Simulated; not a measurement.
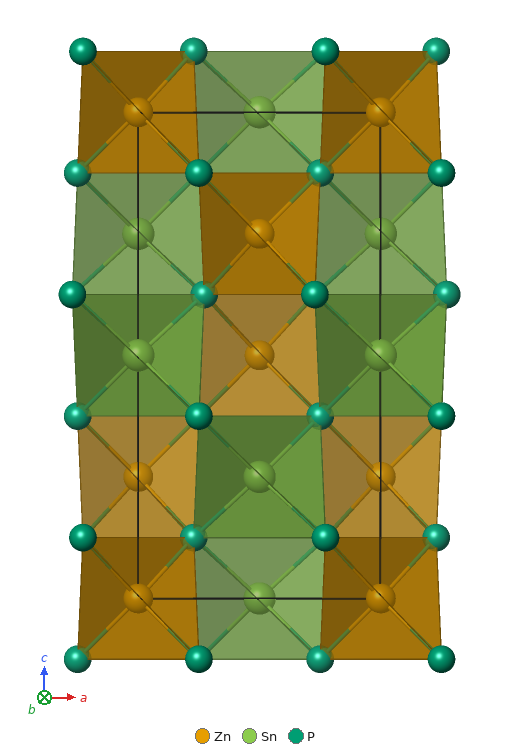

Shown here is a polyhedral view of the crystal, taken along the b axis. The edges of the conventional unit cell are marked. Some neighbours outside the box are added.

Lattice: a = 5.650 Å, b = 5.650 Å, c = 11.327 Å, α = 90.00°, β = 90.00°, γ = 90.00°.

Bonding distances used: P–Sn up to 3.18 Å, P–Zn up to 2.98 Å (cut-off distances).

The composition is ZnSnP₂.

Which of the Bravais lattices applies?

Answer. Body-centred tetragonal.

What lies around P?

Answer. Two Zn and two Sn in a tetrahedral arrangement (about 2.4 Å to Zn, 2.5 Å to Sn).

Which atoms are bonded to Zn?

Answer. Four P in a tetrahedral arrangement at about 2.4 Å.

How far does the bonding extend?

Answer. The bonds build a three-dimensional framework.

What are the polyhedra, and do they share corners, edges or faces?

Answer. The polyhedra are SnP4 tetrahedra and ZnP4 tetrahedra; they share corners.

The structure comes from a structure listed in the Materials Project. Earlier steps of the study may have refined or changed the cell and positions. A calculation with the program used it as input.

Cost: the HSE06 single point behind this (8 atoms in its input) took 3.2 min of wall time on 4 threads of Intel Xeon Platinum 8488C (Sapphire Rapids), with a peak memory of 3.7 GiB. The host was shared, so the time is rough. The program was a development build.
